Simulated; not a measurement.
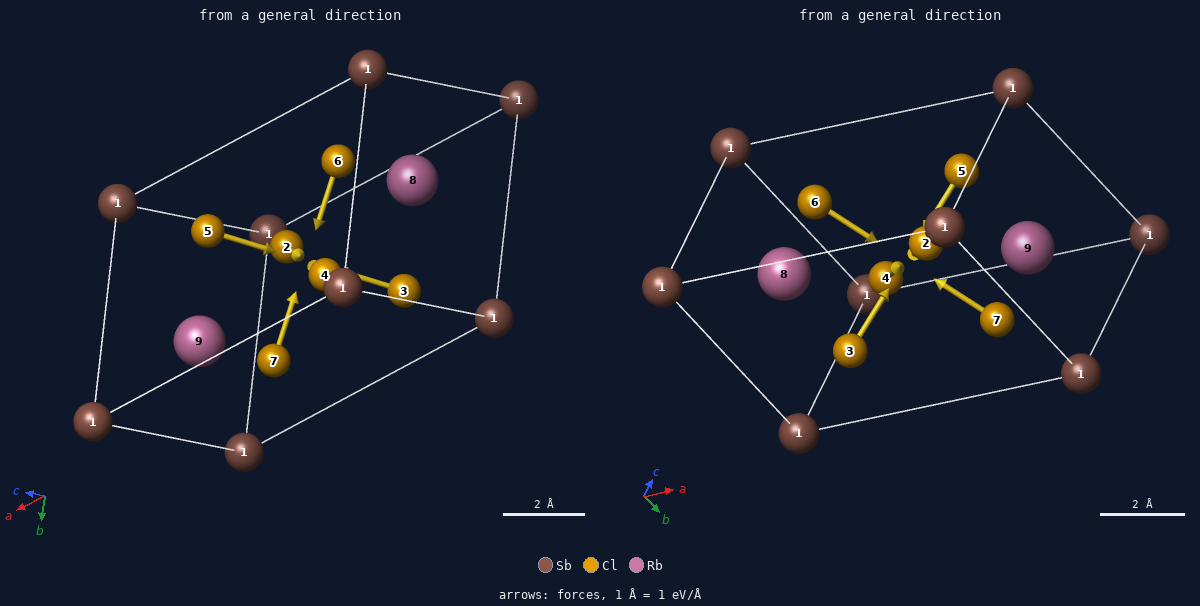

The image is a spheres-only drawing of a crystal, viewed from two general directions. The simulation cell is outlined; an atom on or near a face, edge or corner is repeated at each equivalent position. The arrows are the computed forces on the atoms.

System: Rb$_{2}$SbCl$_{6}$. Electronic-structure method: unnamed code, DFT, PAW plane waves, PBE. Parameters: plane-wave cutoff 420 eV, a 6×6×6 k-point grid, Fermi-Dirac smearing of 0.021 eV, no spin polarisation.

**Would an optimiser stop at this geometry?**

No. The atoms still feel forces of up to about 1.4 eV/Å, far above a usual threshold of 0.01 to 0.03 eV/Å.

Shown is a measured structure from the Crystallography Open Database, scaled to 97.7 % of the listed volume, as it stood before any relaxation. It was the input of a calculation with the program.

The run behind this (9 atoms in its input) took 69 s of wall time on one thread of Intel Xeon Platinum 8488C (Sapphire Rapids). The host was shared, and the program was a development build.
